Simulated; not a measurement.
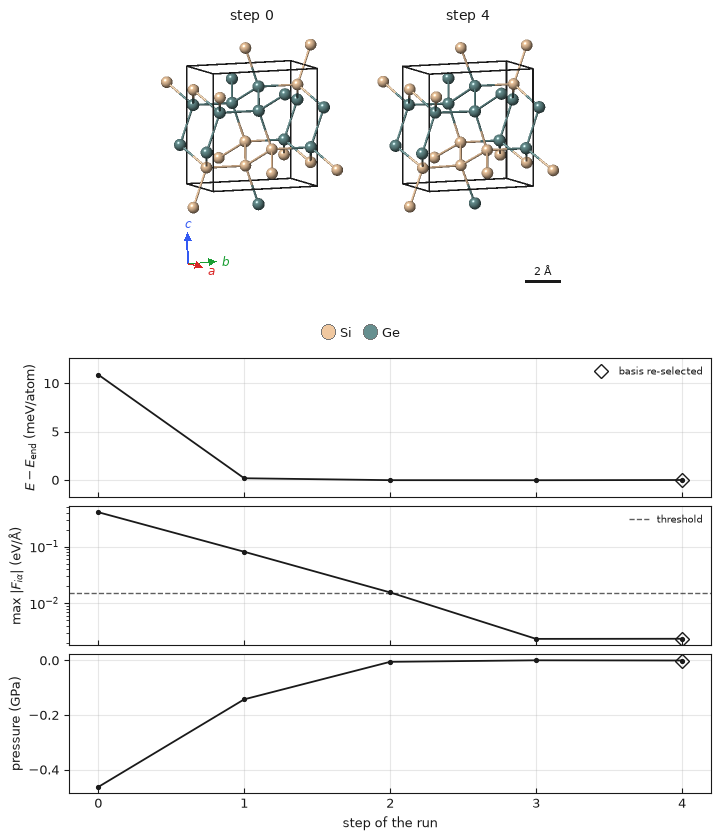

First and last geometry of a relaxation of a crystal of SiGe (set up in Pm), with the history of the run. A ball-and-stick model of the cell of the calculation, seen slightly off an axis.

Case: 4 of 8 Ge sites taken by Si, cell and atoms relaxed.

Theory: DFT PBE, scalar-relativistic, plane waves, PAW.

The input:
```yaml
crystal:
  lattice:
    - [1.9774334545, 3.4250152117, 0.0]
    - [0.0, 0.0, 6.5291152706]
    - [5.9323003634, -3.4250152117, 0.0]
  atoms:
    - { symbol: Si, position: [0.5, 0.0628756965, 0.1666666667] }
    - { symbol: Ge, position: [1.0, 0.0628756965, 0.6666666667] }
    - { symbol: Ge, position: [0.5, 0.5628756965, 0.8333333333] }
    - { symbol: Si, position: [1.0, 0.5628756965, 0.3333333333] }
    - { symbol: Si, position: [0.5, 0.4371243035, 0.1666666667] }
    - { symbol: Ge, position: [1.0, 0.4371243035, 0.6666666667] }
    - { symbol: Si, position: [0.5, 0.9371243035, 0.8333333333] }
    - { symbol: Ge, position: [1.0, 0.9371243035, 0.3333333333] }
basis:
  ecutwfc: 420
kpoints:
  mp_grid: { grid: [10, 6, 6] }
hamiltonian:
  xc: pbe
scf:
  occupations: { method: gaussian, width: 0.1 }
output:
  forces: true
  stress: true
  eigenvalues: true
  write_density: true
  write_potential: true
  elf: true
  volumetric_format: npy
relax:
  adjacent_minimum: "off"
  f_tol: 0.015
  max_steps: 60
  cell: { stress_tol: 0.15 }
```

Launched with:
```bash
dft run input.yaml --threads 1 --pin off --max-ram 2560MiB --backend cpu --events-out ev --progress --plain --runs-dir out
```

Read the history and describe the run.

Answer. It converged. Over 3 accepted moves (4 points after the start) the energy falls by 10.9 meV per atom. Largest force component: 0.41 eV/Å at the start, 0.0024 eV/Å at the end. The pressure goes from −0.46 to 0.00 GPa. The SCF was repeated once at an unchanged geometry on a basis and grid sized afresh for the cell, which shifted the energy by less than 0.05 meV per atom at most. The largest move relative to the cell is that of Ge3, 0.058 Å roughly along [0 1 1]. By element the largest moves are Ge 0.058 Å, Si 0.056 Å. The volume changes by −0.7 %, with a 3.955 → 3.945 Å (−0.2 %), b 6.529 → 6.516 Å (−0.2 %), c 6.850 → 6.831 Å (−0.3 %). Some distances before and after: Si1–Si7 2.426 → 2.358 Å, Ge2–Ge8 2.426 → 2.486 Å, Si1–Si5 2.444 → 2.391 Å, Ge2–Ge6 2.444 → 2.486 Å. Bond angles that change, for instance: Ge3–Ge6–Ge3 109.2° → 106.6°, Si4–Si5–Si4 109.2° → 111.6°, Ge3–Si5–Si4 109.2° → 107.1°. The space group stays Pm (No. 6). Cost: 4.9 min on 1 thread of Intel(R) Xeon(R) 6975P-C (Granite Rapids), on a shared host, peak memory 0.91 GiB.
